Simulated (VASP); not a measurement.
## Si: geometry relaxation (part 1 of 2)

System: Si (Fd-3m, 2 atoms in the cell).
Method: Kohn-Sham DFT of a periodic cell, revPBE, VASP PAW PBE potentials, recommended, no spin polarisation (VASP 6.6.1).

The structure derives from a Materials Project entry. Some settings of this run were made unusual or wrong on purpose.

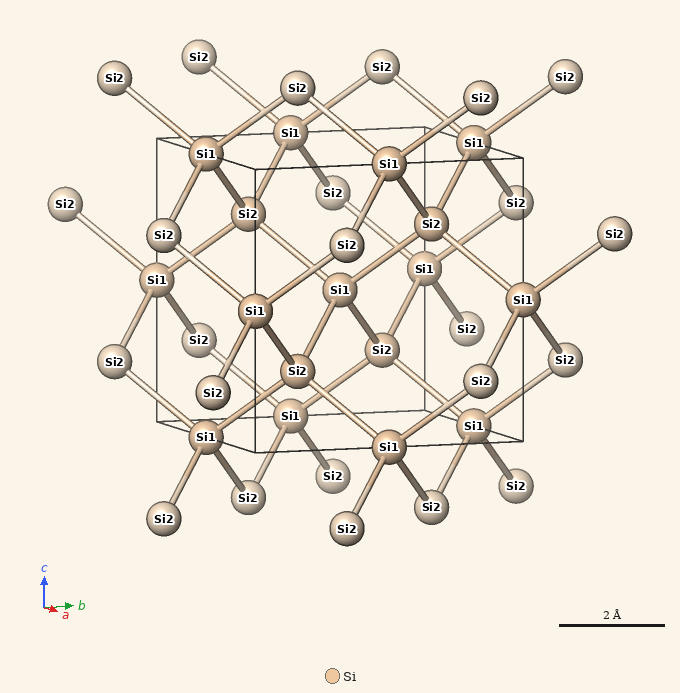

**Figure 1.** The structure as given in the input (ball-and-stick view of the cell 4 times as large as that of the calculation, set on its symmetry axes, seen slightly off an axis; neighbours outside the cell are drawn fainter; atoms are numbered from 1 in the order of the input). Near neighbours in the crystal (not all of them lie inside the picture): Si has 4 Si at 2.36 Å.

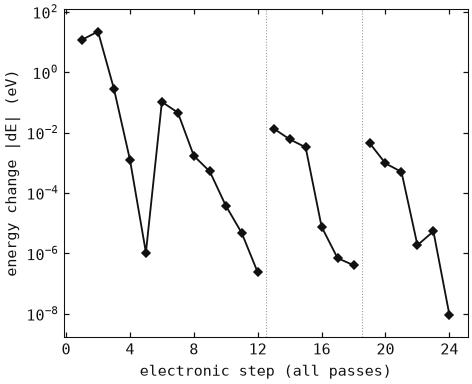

**Figure 2.** Convergence of the self-consistent field: energy change |dE| against the electronic step. Each stretch between dotted lines is the SCF of one geometry step of a relaxation. The 3 ionic steps take 6 to 12 electronic steps each. The density is held fixed in the first few steps, and dE rises again when its update begins.

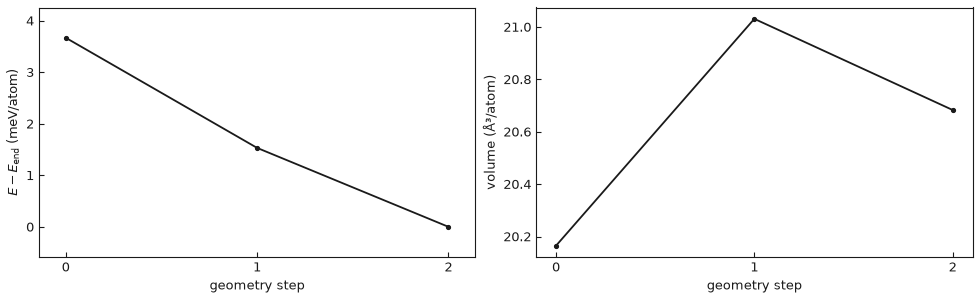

**Figure 3.** Progress of the relaxation, step by step (steps are counted from 0).

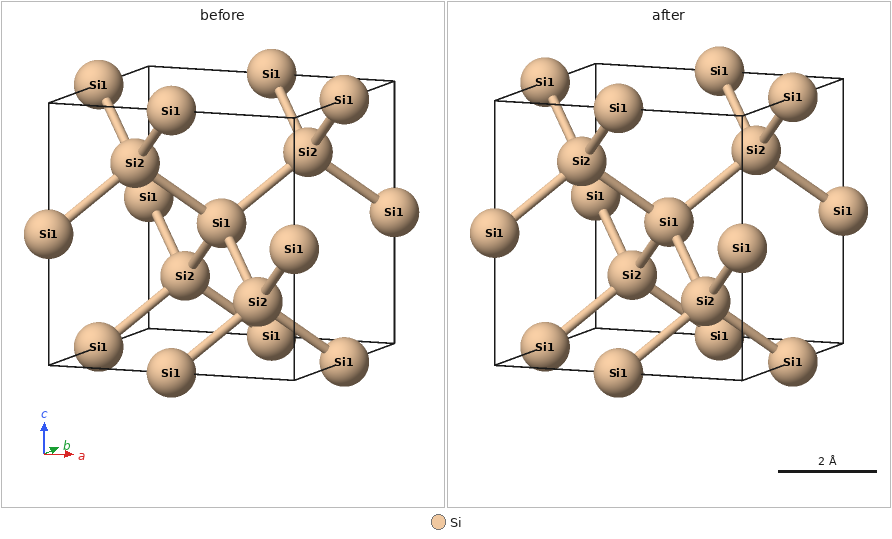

**Figure 4.** Before (left) and after (right) the relaxation, at one scale (ball-and-stick view of the cell 4 times as large as that of the calculation, set on its symmetry axes, seen slightly off an axis). After 2 geometry steps the energy has fallen by 3.7 meV per atom. All forces vanish by symmetry, so only the cell relaxes. No atom moves by more than 0.005 Å relative to the cell. Cell: a = b = c 5.444 → 5.490 Å (+0.8 %). Volume +2.6 %. Among the contacts that change: Si1–Si2 2.357 → 2.377 Å. The space group stays Fd-3m (No. 227). (Atoms are counted from 1 in the order of the input.)

These pictures come from the run below.

INCAR
```
PREC = Accurate
ENCUT = 600
EDIFF = 1E-6
ISMEAR = -1
SIGMA = 0.05
LREAL = F
LASPH = T
NELM = 50
ALGO = Normal
ISIF = 3
LWAVE = F
LCHARG = F
GGA = RE
IBRION = 2
NSW = 3
EDIFFG = -0.01
```

KPOINTS
```
Automatic mesh
0
Gamma
  8 8 8
```

POSCAR
```
Si
1.0
    0.0000000000      2.7218511865      2.7218511865
    2.7218511865      0.0000000000      2.7218511865
    2.7218511865      2.7218511865      0.0000000000
Si
2
Direct
    0.5000000000      0.5000000000      0.5000000000
    0.7500000000      0.7500000000      0.7500000000
```

Launched with:
```bash
cat potpaw_PBE.64/Si/POTCAR > POTCAR
mpirun -np 1 vasp_std > vasp.out
```

OSZICAR
```
N       E                     dE             d eps       ncg     rms          rms(c)
DAV:   1     0.117937232626E+02    0.11794E+02   -0.37119E+03   464   0.911E+02
DAV:   2    -0.102888425680E+02   -0.22083E+02   -0.21461E+02   744   0.913E+01
DAV:   3    -0.105667334096E+02   -0.27789E+00   -0.27789E+00   584   0.132E+01
DAV:   4    -0.105679999333E+02   -0.12665E-02   -0.12665E-02   768   0.991E-01
DAV:   5    -0.105680009993E+02   -0.10660E-05   -0.10658E-05   592   0.238E-02    0.552E+00
DAV:   6    -0.104646313049E+02    0.10337E+00   -0.66637E-02   608   0.140E+00    0.337E+00
DAV:   7    -0.104187644550E+02    0.45867E-01   -0.13048E-01   584   0.216E+00    0.161E-01
DAV:   8    -0.104204593938E+02   -0.16949E-02   -0.39949E-03   528   0.484E-01    0.906E-02
DAV:   9    -0.104209737517E+02   -0.51436E-03   -0.70466E-04   584   0.193E-01    0.535E-02
DAV:  10    -0.104210118357E+02   -0.38084E-04   -0.43180E-05   632   0.531E-02    0.823E-03
DAV:  11    -0.104210165525E+02   -0.47167E-05   -0.82931E-06   576   0.219E-02    0.551E-03
DAV:  12    -0.104210167873E+02   -0.23479E-06   -0.67611E-07   552   0.722E-03
   1 F= -.10421017E+02 E0= -.10421008E+02  d E =-.104210E+02
       N       E                     dE             d eps       ncg     rms          rms(c)
DAV:   1    -0.104345109746E+02   -0.13494E-01   -0.37502E-01   560   0.348E+00    0.613E-01
DAV:   2    -0.104285241797E+02    0.59868E-02   -0.48369E-03   576   0.495E-01    0.373E-01
DAV:   3    -0.104252813837E+02    0.32428E-02   -0.64189E-03   552   0.418E-01    0.139E-01
DAV:   4    -0.104252889610E+02   -0.75773E-05   -0.63865E-05   600   0.724E-02    0.126E-01
DAV:   5    -0.104252896540E+02   -0.69301E-06   -0.44764E-05   520   0.479E-02    0.345E-02
DAV:   6    -0.104252900606E+02   -0.40665E-06   -0.36247E-07   584   0.564E-03
   2 F= -.10425290E+02 E0= -.10425285E+02  d E =-.427327E-02
       N       E                     dE             d eps       ncg     rms          rms(c)
DAV:   1    -0.104297942849E+02   -0.45046E-02   -0.60693E-02   560   0.142E+00    0.254E-01
DAV:   2    -0.104288454041E+02    0.94888E-03   -0.76018E-04   568   0.196E-01    0.152E-01
DAV:   3    -0.104283461952E+02    0.49921E-03   -0.10215E-03   552   0.167E-01    0.572E-02
DAV:   4    -0.104283480650E+02   -0.18698E-05   -0.10051E-05   592   0.289E-02    0.529E-02
DAV:   5    -0.104283534063E+02   -0.53413E-05   -0.68888E-06   496   0.191E-02    0.179E-02
DAV:   6    -0.104283533970E+02    0.92840E-08   -0.54909E-08   296   0.235E-03
   3 F= -.10428353E+02 E0= -.10428347E+02  d E =-.733661E-02
```

Parts of OUTCAR
```
PREC = Accurate
   ENCUT = 600
   EDIFF = 1E-6
   ISMEAR = -1
   LREAL = F
   LASPH = T
   NELM = 50
   ISIF = 3
   GGA = RE
   IBRION = 2
   NSW = 3
   EDIFFG = -0.01

 ion  position               nearest neighbor table
   1  0.500  0.500  0.500-   2 2.36   2 2.36   2 2.36   2 2.36
   2  0.750  0.750  0.750-   1 2.36   1 2.36   1 2.36   1 2.36

  LATTYP: Found a face centered cubic cell.
 ALAT       =     5.4437023730

  Lattice vectors:

 A1 = (   0.0000000000,   2.7218511865,   2.7218511865)
 A2 = (   2.7218511865,   0.0000000000,   2.7218511865)
 A3 = (   2.7218511865,   2.7218511865,   0.0000000000)

Analysis of symmetry for initial positions (statically):
=====================================================================
 Subroutine PRICEL returns:
 Original cell was already a primitive cell.

 Routine SETGRP: Setting up the symmetry group for a
 face centered cubic supercell.

 Subroutine GETGRP returns: Found 48 space group operations
 (whereof 24 operations were pure point group operations)
 out of a pool of 48 trial point group operations.

The static configuration has the point symmetry T_d .
 The point group associated with its full space group is O_h .

Analysis of symmetry for dynamics (positions and initial velocities):
=====================================================================
 Subroutine PRICEL returns:
 Original cell was already a primitive cell.

 Routine SETGRP: Setting up the symmetry group for a
 face centered cubic supercell.

 Subroutine GETGRP returns: Found 48 space group operations
 (whereof 24 operations were pure point group operations)
 out of a pool of 48 trial point group operations.

The dynamic configuration has the point symmetry T_d .
 The point group associated with its full space group is O_h .

 Subroutine INISYM returns: Found 48 space group operations
 (whereof 24 operations are pure point group operations),
 and found     1 'primitive' translations

----------------------------------------------------------------------------------------

                                     Primitive cell

  volume of cell :      40.3295

  direct lattice vectors                    reciprocal lattice vectors
     0.000000000  2.721851186  2.721851186    -0.183698507  0.183698507  0.183698507
     2.721851186  0.000000000  2.721851186     0.183698507 -0.183698507  0.183698507
     2.721851186  2.721851186  0.000000000     0.183698507  0.183698507 -0.183698507

  length of vectors
     3.849278863  3.849278863  3.849278863     0.318175148  0.318175148  0.318175148

  position of ions in fractional coordinates (direct lattice)
     0.500000000  0.500000000  0.500000000
     0.750000000  0.750000000  0.750000000

  ion indices of the primitive-cell ions
   primitive index   ion index
                 1           1
                 2           2

----------------------------------------------------------------------------------------

 KPOINTS: Automatic mesh

Automatic generation of k-mesh.
 Grid dimensions read from file:
 generate k-points for:    8    8    8

 Generating k-lattice:

  Cartesian coordinates                     Fractional coordinates (reciprocal lattice)
    -0.022962313  0.022962313  0.022962313     0.125000000  0.000000000  0.000000000
     0.022962313 -0.022962313  0.022962313     0.000000000  0.125000000  0.000000000
     0.022962313  0.022962313 -0.022962313     0.000000000  0.000000000  0.125000000

  Length of vectors
     0.039771893  0.039771893  0.039771893

  Shift w.r.t. Gamma in fractional coordinates (k-lattice)
     0.000000000  0.000000000  0.000000000

 Subroutine IBZKPT returns following result:
 ===========================================

 Found     29 irreducible k-points:

 Following reciprocal coordinates:
            Coordinates               Weight
  0.000000  0.000000  0.000000      1.000000
  0.125000  0.000000  0.000000      8.000000
  0.250000  0.000000  0.000000      8.000000
  0.375000  0.000000  0.000000      8.000000
  0.500000  0.000000  0.000000      4.000000
  0.125000  0.125000  0.000000      6.000000
  0.250000  0.125000  0.000000     24.000000
  0.375000  0.125000  0.000000     24.000000
  0.500000  0.125000  0.000000     24.000000
 -0.375000  0.125000  0.000000     24.000000
 -0.250000  0.125000  0.000000     24.000000
 -0.125000  0.125000  0.000000     12.000000
  0.250000  0.250000  0.000000      6.000000
  0.375000  0.250000  0.000000     24.000000
  0.500000  0.250000  0.000000     24.000000
 -0.375000  0.250000  0.000000     24.000000
 -0.250000  0.250000  0.000000     12.000000
  0.375000  0.375000  0.000000      6.000000
  0.500000  0.375000  0.000000     24.000000
 -0.375000  0.375000  0.000000     12.000000
  0.500000  0.500000  0.000000      3.000000
  0.375000  0.250000  0.125000     24.000000
  0.500000  0.250000  0.125000     48.000000
 -0.375000  0.250000  0.125000     24.000000
 [... further k-points ...]
```
